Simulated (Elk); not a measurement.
**A series of single points on Zn**

System: Zn (1 atom in the cell).
Method: Kohn-Sham DFT of a periodic cell, LDA, APW+lo converged, no spin polarisation (Elk 11.2.3 (patched build)).

The 7 runs differ only in the geometry, by an even scaling of the cell at fixed fractional positions. The structure derives from a Materials Project entry.

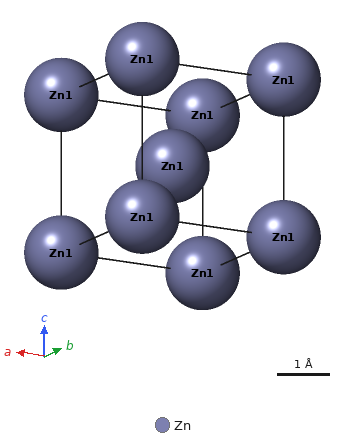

Figure 1. The structure of run 4 (spheres-only view of the cell 2 times as large as that of the calculation, set on its symmetry axes, seen at an oblique angle; atoms are numbered from 1 in the order of the input). An atom can appear more than once, as a periodic image.

## Input (elk.in) of run 4
```
tasks
  0

xctype
  3

rgkmax
  10.0

gmaxvr
  20.0

lmaxapw
  10

lmaxo
  8

nrmtscf
  1.5

nxlo
  2

lorbcnd
  .true.

nempty
  8

epspot
  1e-06

epsengy
  1e-05

maxscl
  120

stype
  3

swidth
  0.001837466

tforce
  .true.

sppath
  './'

avec
  -2.96505020940 2.96505020940 2.96505020940
  2.96505020940 -2.96505020940 2.96505020940
  2.96505020940 2.96505020940 -2.96505020940

atoms
  1
  'Zn.in'
  1
  0.0000000000 0.0000000000 0.0000000000   0.000 0.000 0.000

ngridk
  12 12 12
```

## Species file Zn.in of run 4
```
 'Zn'                                       : spsymb
 'zinc'                                     : spname
  -30.0000                                  : spzn
   119233.3130                              : spmass
  0.365148E-06    2.4000    37.9880    500    : rminsp, rmt, rmaxsp, nrmt
  10                                        : nstsp
   1   0   1   2.00000  T                   : nsp, lsp, ksp, occsp, spcore
   2   0   1   2.00000  T
   2   1   1   2.00000  T
   2   1   2   4.00000  T
   3   0   1   2.00000  T
   3   1   1   2.00000  F
   3   1   2   4.00000  F
   3   2   2   4.00000  F
   3   2   3   6.00000  F
   4   0   1   2.00000  F
   1                                        : apword
    0.1500   0  F                           : apwe0, apwdm, apwve
   0                                        : nlx
   5                                        : nlorb
   0   2                                    : lorbl, lorbord
    0.1500   0  F                           : lorbe0, lorbdm, lorbve
    0.1500   1  F
   1   2                                    : lorbl, lorbord
    0.1500   0  F                           : lorbe0, lorbdm, lorbve
    0.1500   1  F
   2   2                                    : lorbl, lorbord
    0.1500   0  F                           : lorbe0, lorbdm, lorbve
    0.1500   1  F
   1   2                                    : lorbl, lorbord
    0.1500   0  F                           : lorbe0, lorbdm, lorbve
   -3.0221   0  T
   2   2                                    : lorbl, lorbord
    0.1500   0  F                           : lorbe0, lorbdm, lorbve
   -0.3778   0  T
```

Command:
```bash
OMP_NUM_THREADS=2 elk
```

Run 2 differs from it as follows:
```diff
-  -2.96505020940 2.96505020940 2.96505020940
-  2.96505020940 -2.96505020940 2.96505020940
-  2.96505020940 2.96505020940 -2.96505020940
+  -2.92497705099 2.92497705099 2.92497705099
+  2.92497705099 -2.92497705099 2.92497705099
+  2.92497705099 2.92497705099 -2.92497705099
```

## Results, with one run withheld

| run | volume per atom (Å³) | free energy per atom, from the lowest run given (meV) |
| --- | --- | --- |
| 1 | 14.524 | 0.00 |
| 2 | 14.833 | ? |
| 3 | 15.142 | 23.99 |
| 4 | 15.451 | 39.08 |
| 5 | 15.760 | 55.89 |
| 6 | 16.069 | 74.14 |
| 7 | 16.378 | 93.59 |

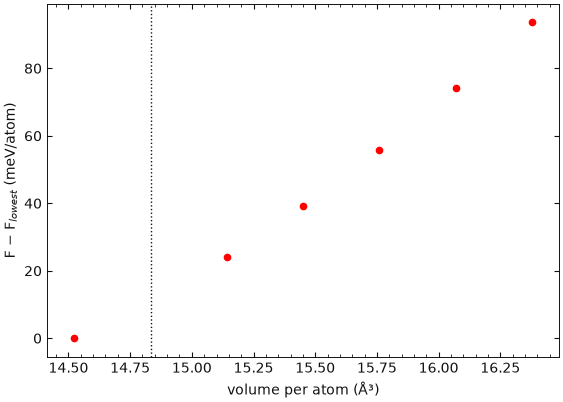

Figure 2. Free energy per atom of the runs given; the dotted line marks run 2.

Fit the runs given and predict run 2.

A cubic polynomial in V^(−2/3) (the Birch–Murnaghan form), fitted to the 6 runs given, misses them by at most 0.01 meV per atom. With x = V^(−2/3) − 0.16063 Å⁻², it reads F = 43.405 − 7716.5 x + 2.3816e+05 x² + 1.1946e+06 x³ (meV per atom). At run 2 it gives 10.84 meV per atom, and the run itself gives 10.86. The fit has no minimum inside this range.

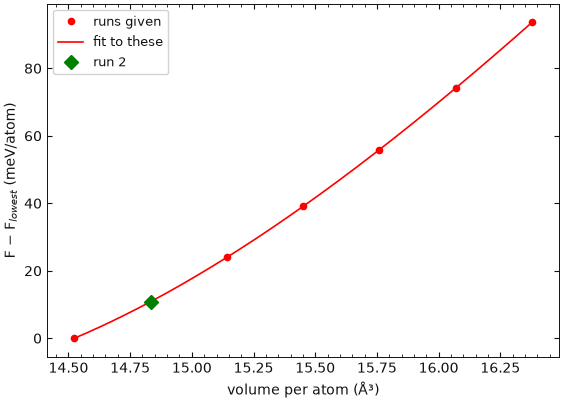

Figure 3. The fit and the withheld run.

## End of the output (run 2)
```
[...]
 electron-nuclear            :     -3787.5004914634
 Hartree                     :      517.42698003546
 Madelung                    :     -2169.6507896813
 xc potential                :     -91.292898794110
 exchange                    :     -66.269360156273
 correlation                 :     -2.6714669146428
 electron entropic           :    -0.13664347546302E-03
 total energy                :     -1793.4410709087



Charges :
 core                        :    12.00000000
 valence                     :    18.00000000
 interstitial                :    1.041730595
 muffin-tins (core leakage)
  species : 1 (Zn)
   atom 1                    :    28.95826940     (  0.8430732880E-04)
 total in muffin-tins        :    28.95826940
 total calculated charge     :    29.99993311
 total charge                :    30.00000000
 error                       :   0.6689086383E-04

┌──────────────────────────────┐
│ Self-consistent loop stopped │
└──────────────────────────────┘

Wrote STATE.OUT

Forces :
 species :    1 (Zn)
  atom :    1
   Hellmann-Feynman          :     0.00000000   -0.00000000   -0.00000000
   IBS                       :     0.00000000    0.00000000    0.00000000
   total force               :     0.00000000    0.00000000    0.00000000
   total magnitude           :     0.00000000
```

Cost: 7 timed runs behind this (LDA equation of state) took 12 to 13 s of wall time each (median 13 s), on 2 threads of Arm Neoverse V2. The hosts were shared with other jobs, which can slow a run.
